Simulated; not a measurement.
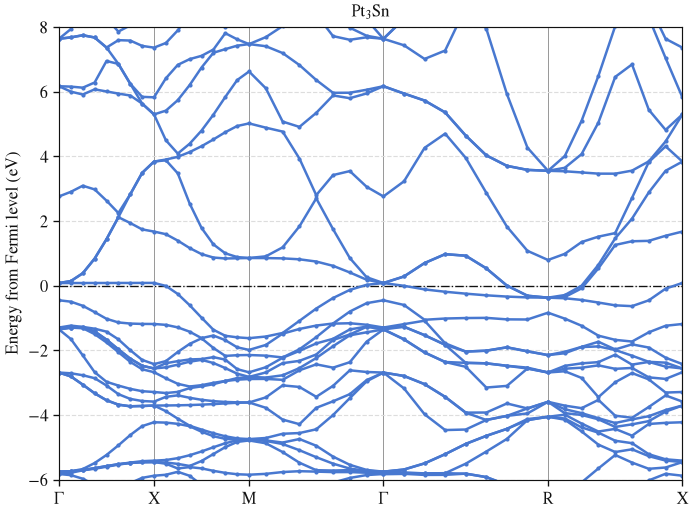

What does this figure show?

Band structure of Pt3Sn, space group Pm-3m (No. 221), 4 atoms in the cell (cubic a = 4.000 Å). Computed with an electronic-structure code: LDA, all-electron LAPW, no spin polarisation, no spin-orbit coupling, 7×7×7 k mesh, Fermi-Dirac smearing of 0.05 eV. Energies are counted from the Fermi level.

A metal: bands cross the Fermi level along this path. At Γ the nearest levels lie 0.45 eV below and 0.08 eV above the Fermi level.

Spin-orbit coupling is left out, which matters for Pt and Sn. The cell is at −4 GPa in this functional. Bands are joined in order of energy, so crossings between the computed points show as kinks or gaps.

Time and hardware: the LDA band structure behind this took 33 s of wall time on 2 threads of Intel Xeon Platinum 8259CL (Skylake/Cascade Lake). Shared host; development build.
